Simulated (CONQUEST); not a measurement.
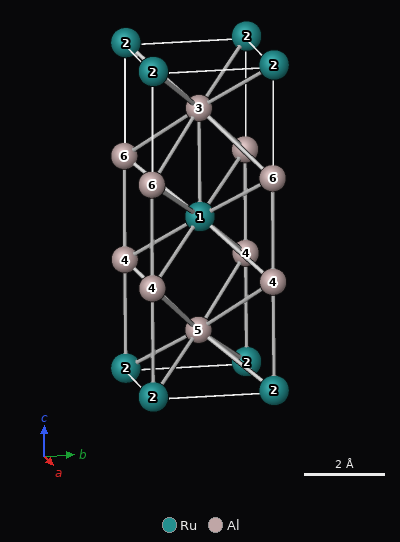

Fig. 1: The structure (ball-and-stick view of the cell of the calculation, seen slightly off an axis; atoms are numbered from 1 in the order of the input).

**Run report: Al₂Ru, single-point calculation**

The run: single-point calculation of Al₂Ru (P1, 6 atoms in the cell). Method and program: Kohn-Sham DFT of a periodic cell, PBE, PseudoDojo NC PBE, no spin polarisation (CONQUEST 1.3).

The structure derives from a Materials Project entry. It belongs to a series of runs on one base structure; here: atoms moved at random by about 0.05 A.

## Log
```
Simulation cell dimensions:     5.8975 a0 x     5.8975 a0 x    15.9561 a0

      Atomic coordinates (a0)
         Atom         X         Y         Z  Species
            1    2.9207    2.9963    8.0858        1
            2    5.8694    0.0475    0.1078        1
            3    2.9357    2.9428   13.4148        2
            4    5.8844    5.8915    5.4367        2
            5    2.8576    2.9351    2.5205        2
            6    5.8064    5.8839   10.4985        2

         Monkhorst-Pack mesh:   9 x   9 x   3 gamma-centred
        This calculation includes non-local pseudopotentials,
         with a maximum core radius of      8.23709393

    Job title: Al2Ru
    Job to be run: static calculation

    Ground state search:
      Support functions represented with PAO basis
      1:1 PAO to SF mapping
      Non-spin-polarised electrons
      Solving for the K matrix using diagonalisation
      Using Fermi-Dirac smearing

    Integration grid size:     32 x   32 x   80

    Integration grid spacing:  0.184 a0 x 0.184 a0 x 0.199 a0

    Number of species:  2
    --------------------------------------------------------
    |   #  mass (au)  Charge (e)  SF Rad (a0)  NSF  Label  |
    --------------------------------------------------------
    |   1    101.070      16.000        8.178   19  Ru     |
    |   2     26.980       3.000        8.576   13  Al     |
    --------------------------------------------------------
          SCF tolerance:                 0.00000100
          SCF iterations:               100

    The functional used will be GGA PBE96

           radial cut-off to be used is taken to be max PAO cut-off radius for this species:    7.927485

           greatest ang. mom. for making density from PAOs:  2

           radial cut-off to be used is taken to be max PAO cut-off radius for this species:    8.237094

           greatest ang. mom. for making density from PAOs:  2
    Minimum blocs/proc is     1280. Maximum blocs/proc is     1280
    set_atom_dens: In set_atomic_density, electrons :      44.000000000000
 matrix_size & matrix_size_padH =           90          90

    Screened ion int: energy:    -162.888603147489 Ha

    new_SC_potl: Starting.  Tolerance:  0.10000E-05

    PulayMixSC: Starting Pulay mixing, A_up =  0.500 A_dn =  0.500
    PulayMixSC: Spin non-polarised calculation.
          Harris-Foulkes Energy            :      -211.594514698043525 Ha
          GroundState Energy (E-(1/2)TS)   :      -211.594515932462571 Ha
          Free Energy (E-TS)               :      -211.594517166881616 Ha
          DFT Total Energy                 :      -211.373073082872367 Ha
          Total number of electrons        :        43.999999999999908
    PulayMixSC: Pulay iteration     1 residual:              0.51934E-02
          Harris-Foulkes Energy            :      -211.642793773159241 Ha
          GroundState Energy (E-(1/2)TS)   :      -211.643281141198202 Ha
          Free Energy (E-TS)               :      -211.643768509237134 Ha
          DFT Total Energy                 :      -210.997063269667080 Ha
          Total number of electrons        :        44.000030688216313
    PulayMixSC: Pulay iteration     2 residual:              0.60285E-02
          Harris-Foulkes Energy            :      -211.551439028164651 Ha
          GroundState Energy (E-(1/2)TS)   :      -211.551449173794140 Ha
          Free Energy (E-TS)               :      -211.551459319423628 Ha
          DFT Total Energy                 :      -211.479750964631450 Ha
          Total number of electrons        :        44.000043914641530
    PulayMixSC: Pulay iteration     3 residual:              0.25458E-02
          Harris-Foulkes Energy            :      -211.536411824180732 Ha
          GroundState Energy (E-(1/2)TS)   :      -211.536496076137183 Ha
          Free Energy (E-TS)               :      -211.536580328093663 Ha
          DFT Total Energy                 :      -211.536175642925627 Ha
          Total number of electrons        :        44.000069937091880
    PulayMixSC: Pulay iteration     4 residual:              0.33004E-03
          Harris-Foulkes Energy            :      -211.536361812981653 Ha
          GroundState Energy (E-(1/2)TS)   :      -211.536446845470579 Ha
          Free Energy (E-TS)               :      -211.536531877959533 Ha
          DFT Total Energy                 :      -211.536157888798755 Ha
          Total number of electrons        :        44.000080005110455
    PulayMixSC: Pulay iteration     5 residual:              0.14179E-03
          Harris-Foulkes Energy            :      -211.536309742760864 Ha
          GroundState Energy (E-(1/2)TS)   :      -211.536392362216787 Ha
          Free Energy (E-TS)               :      -211.536474981672711 Ha
          DFT Total Energy                 :      -211.536306071011040 Ha
          Total number of electrons        :        44.000077171331995
    PulayMixSC: Pulay iteration     6 residual:              0.27359E-04
          Harris-Foulkes Energy            :      -211.536308202770272 Ha
          GroundState Energy (E-(1/2)TS)   :      -211.536390981837911 Ha
          Free Energy (E-TS)               :      -211.536473760905551 Ha
          DFT Total Energy                 :      -211.536307931546787 Ha
          Total number of electrons        :        44.000077190071202
    PulayMixSC: Pulay iteration     7 residual:              0.53161E-05
          Harris-Foulkes Energy            :      -211.536308135137233 Ha
          GroundState Energy (E-(1/2)TS)   :      -211.536390987411238 Ha
          Free Energy (E-TS)               :      -211.536473839685243 Ha
          DFT Total Energy                 :      -211.536308128939822 Ha
          Total number of electrons        :        44.000076449138632
    PulayMixSC: Pulay iteration     8 residual:              0.10414E-05
          Harris-Foulkes Energy            :      -211.536307892930694 Ha
          GroundState Energy (E-(1/2)TS)   :      -211.536390732781342 Ha
          Free Energy (E-TS)               :      -211.536473572631962 Ha
          DFT Total Energy                 :      -211.536307892271452 Ha
          Total number of electrons        :        44.000076346674192
    PulayMixSC: Pulay iteration     9 residual:              0.40134E-06
    PulayMixSC: Reached SCF tolerance of  0.40134E-06 after      9 iterations
      | Number of electrons      =        44.000076
      |* band energy as 2Tr[K.H] =       -44.286546137641459 Ha
      |  screened ion-ion energy =      -162.888603147489107 Ha
      |  Ha correction           =         1.656876441908036 Ha
      |  XC correction           =        -6.018036368782552 Ha
      | GS Energy as E-(1/2)TS   =      -211.536390732781342 Ha
      | Free Energy as E-TS      =      -211.536473572631962 Ha
      |* Harris-Foulkes energy   =      -211.536307892930694 Ha
      |* DFT total energy        =      -211.536307892271452 Ha
      |  estimated accuracy      =        -0.000000000659242 Ha

    force: Forces on atoms (Ha/a0)
    force:  Atom   X              Y              Z
    force:     1  -0.0028083806  -0.0059939841  -0.0110137110
    force:     2  -0.0028083806  -0.0059939841  -0.0110137110
    force:     3  -0.0026624420   0.0020498920   0.0011672033
    force:     4  -0.0026624420   0.0020498920   0.0011672033
    force:     5   0.0056564419   0.0036620827   0.0093882998
    force:     6   0.0056564419   0.0036620827   0.0093882998

    force: Maximum force :        0.01101371(Ha/a0) on atom         2 in z direction
    force: Force Residual:        0.01018686 Ha/a0
    force: Total stress:         -5.49882728    -0.05287233    -0.13209643 GPa
                            -0.05287233    -5.29787360    -0.21709548
                            -0.13209643    -0.21709548    -4.58134097
    force: Average pressure:      5.12601395 GPa

    force: Finished force
    get_E_and_F: Change in energy during last step of electronic optimisation:  0.24221E-06

    BIBLIOGRAPHY: Please consider citing the following references in the conquest.bib file

    CONQUEST:         Bowler2002pt, Miyazaki2004, Nakata2020
    Basis:            Bowler2019
    DM:               Bowler:2006xr
    Pseudopotentials: Hamann2013, Bowler2019
    XC functional:    Perdew1996
```

## File coords.dat
```
    5.8975390015     0.0000000000     0.0000000000
    0.0000000000     5.8975390015     0.0000000000
    0.0000000000     0.0000000000    15.9561126330
6
  0.4952350000   0.5080570000   0.5067530000 1 T T T
  0.9952350000   0.0080570000   0.0067530000 1 T T T
  0.4977785000   0.4989795000   0.8407305000 2 T T T
  0.9977785000   0.9989795000   0.3407305000 2 T T T
  0.4845480000   0.4976890000   0.1579640000 2 T T T
  0.9845480000   0.9976890000   0.6579640000 2 T T T
```

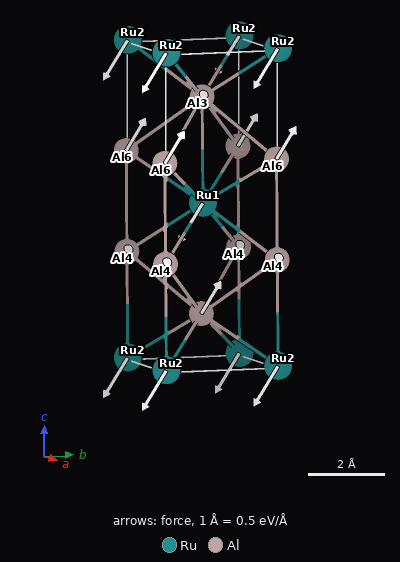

Fig. 2: Forces on the atoms as white arrows (ball-and-stick view of the cell of the calculation, seen slightly off an axis; atoms are numbered from 1 in the order of the input). The largest act on Ru1, Ru2 (0.66 eV/Å); Al5, Al6 (0.59 eV/Å). The geometry is not a stationary point of this energy.

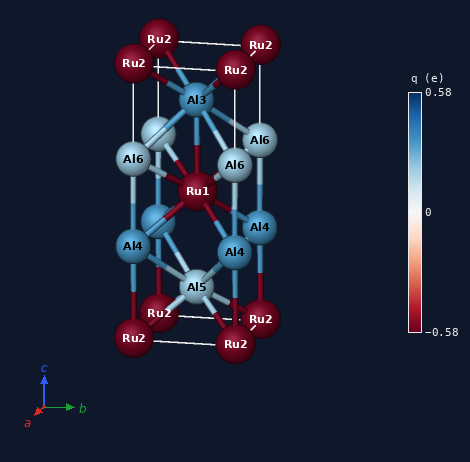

Fig. 3: Mulliken charges, as the colour of each atom (ball-and-stick view of the cell of the calculation, seen slightly off an axis; atoms are numbered from 1 in the order of the input). By element: Ru −0.56 and Al +0.21 to +0.34 e.

The run was set up as follows.

## Input file
```
IO.Title Al2Ru
IO.Coordinates coords.dat
IO.FractionalAtomicCoords T
IO.Iprint 2
IO.Iprint_init 1
General.NumberOfSpecies 2
General.PseudopotentialType hamann
AtomMove.TypeOfRun static
AtomMove.FullStress T
Grid.GridCutoff 120
DM.SolutionMethod diagon
Diag.MPMesh T
Diag.GammaCentred T
Diag.MPMeshX 9
Diag.MPMeshY 9
Diag.MPMeshZ 3
Diag.kT 0.00183747
minE.SCTolerance 1e-6
SC.MaxIters 100
IO.AtomChargeOutput T
%block ChemicalSpeciesLabel
1 101.070 Ru
2 26.980 Al
%endblock
```

Launch command:
```bash
OMP_NUM_THREADS=1 Conquest
```

## Summary

- outcome: converged
- space group (tolerance 0.01 Å): P1 (1)
- electrons treated: 44
- free energy: −5756.2007 eV
- Fermi energy: −6.695 eV
- gap on the k-point mesh: none (metallic)
- pressure: 5.13 GPa
- largest force (length of the vector): 0.661 eV/Å
- hardware: 1 thread of Intel Xeon (Sapphire Rapids), 16 GiB of memory available, shared host
- wall time: 2.5 min
- peak memory: 1.3 GiB

## Notes

The cell is under a pressure of 5.1 GPa at this level, so it is not at its volume of zero pressure.
